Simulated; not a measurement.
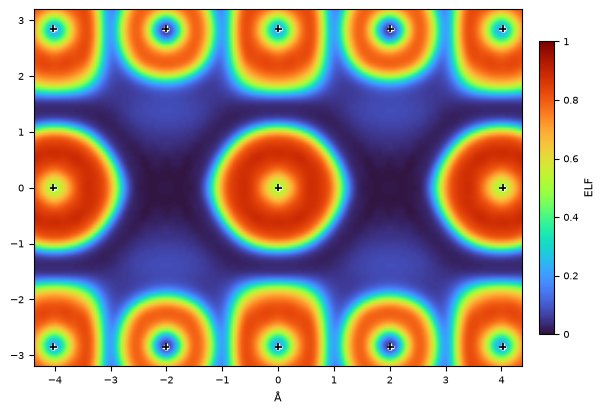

The ELF on a plane through atoms (crosses mark nuclei in the plane).

Computed with an electronic-structure code, DFT PBE, scalar-relativistic, plane waves, PAW.

Candidates:
A. Ag, a = 4.15 Å, b = 4.15 Å, c = 4.15 Å, α = 90.00°, β = 90.00°, γ = 90.00°. Space group Fm-3m; computed without spin polarisation.
B. KNbO3, a = 4.03 Å, b = 4.03 Å, c = 4.03 Å, α = 90.00°, β = 90.00°, γ = 90.00°. Space group Pm-3m; a structure from a database of computed crystals, not necessarily the ambient phase.
C. Ba4Sb2O, a = 5.28 Å, b = 5.28 Å, c = 18.42 Å, α = 90.00°, β = 90.00°, γ = 90.00°. Space group I4/mmm.

**Which candidate gave the map?**

Candidate B: KNbO3 on the (101̄) plane of the conventional cell, which holds K, Nb and O. Nb–O (2.01 Å): the ELF peaks at about 0.80 in the valence shell of O, 0.6 Å from its nucleus, and drops to about 0.20 between the two atoms; no shared electron pair shows on this line. K–O (2.85 Å): the ELF is about 0.05 at the midpoint: a largely ionic contact.

Timing: 3 timed runs behind this (PBE cell relaxation) took 13 to 57 s of wall time each, on 1 to 4 threads of various Arm Neoverse and Intel Xeon processors. The hosts were shared with other jobs. The program was a development build.
